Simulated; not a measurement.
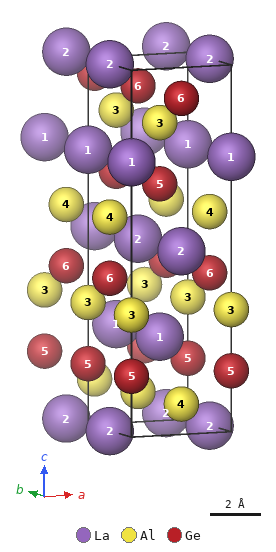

The starting point is a crystal of LaAlGe (built on the LaAlGe-type type). A spheres-only model of the conventional cell (2 times the calculation's cell), repeated 1 × 2 × 1 with one cell outlined, seen slightly off an axis. Lengths and directions refer to the drawn axes.

All numbers below come from DFT PBE, scalar-relativistic, plane waves, PAW. Settings: plane-wave cutoff 420 eV; k-point mesh 10 × 10 × 10; occupations gaussian; smearing width 0.05 eV; no spin polarisation.

The variant: The volume is changed by −4.0 %. The cell's shape and the atoms are relaxed at that volume.

Question: What is the effect?

Answer: Cell: a = b 4.374 → 4.305 Å (−1.6 %), c 14.852 → 14.719 Å (−0.9 %). Volume −4.0 %. No atom moves by more than 0.005 Å relative to the cell. Near-neighbour distances before and after: Ge–La 3.332 → 3.280 Å, Al–La 3.332 → 3.284 Å, Al–La 3.301 → 3.260 Å, Ge–La 3.303 → 3.268 Å. The space group stays I4_1md (No. 109). Energy change: +8.8 meV per atom. The pressure goes from 0.0 to 3.1 GPa. It is metallic before and after.

The changed structure in the same view:

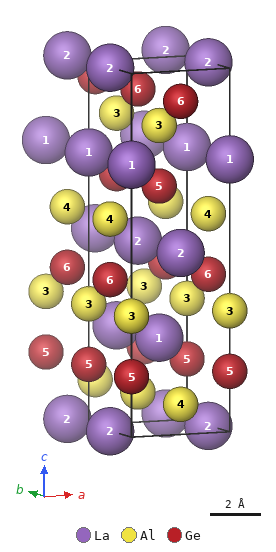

Wall time of the runs with 6 atoms in the input: PBE fixed-volume relaxation, 44 s; PBE cell relaxation, 46 s. They ran on 4 threads of AMD EPYC 7R43 (Zen 3). Launch command: `dft run input.yaml --threads 4 --pin off --max-ram 8192MiB --backend cpu --events-out ev --progress --plain --runs-dir out`. Each time covers all that its run computed. The hosts were shared with other jobs. The program was a development build.
